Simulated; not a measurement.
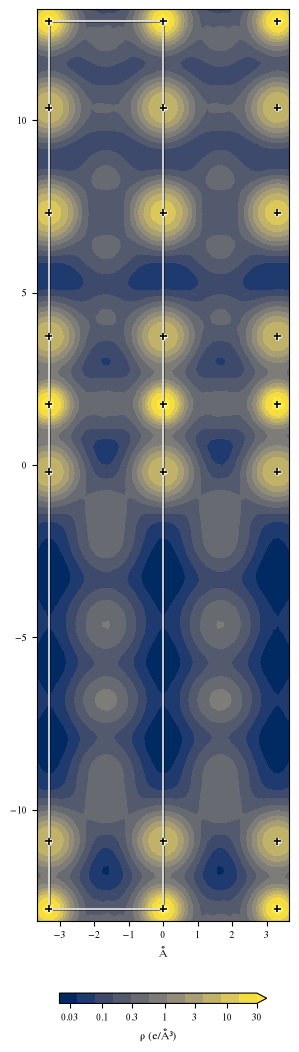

The valence electron density on a plane through atoms (crosses mark nuclei in the plane).

The calculation used DFT PBEsol, scalar-relativistic, plane waves, PAW.

Candidates:
A. ZnInGaO₄, a = 3.31 Å, b = 3.31 Å, c = 25.75 Å, α = 90.00°, β = 90.00°, γ = 120.00°. Space group R3m; a cell that goes back to a database of computed crystals (as listed there, or changed since), not necessarily the ambient phase.
B. AlRu, a = 2.93 Å, b = 2.93 Å, c = 3.02 Å, α = 90.00°, β = 90.00°, γ = 90.00°. Space group P4/mmm; a structure from a database of computed crystals, not necessarily the ambient phase; changed on purpose from its base cell (biaxial strain in the a-b plane, c and atoms relaxed: -1.5 %); computed pressure about 4 GPa in this cell; computed without spin polarisation.

Which candidate gave the map?

Answer. Candidate A: ZnInGaO₄ on the (100) plane of the conventional cell, which holds Zn, In, Ga and O. Zn–O (1.97 Å): the density is about 0.62 e/Å³ at the midpoint. Ga–O (1.95 Å): ρ is about 0.68 e/Å³ halfway.

Of two timed runs behind this (PBEsol cell relaxation; inputs of 2 to 7 atoms), the shorter needed 49 s of wall time and the longer 5 min, on 1 to 2 threads of Arm Neoverse V1 or Arm Neoverse V2. The hosts were shared with other jobs. The program was a development build.
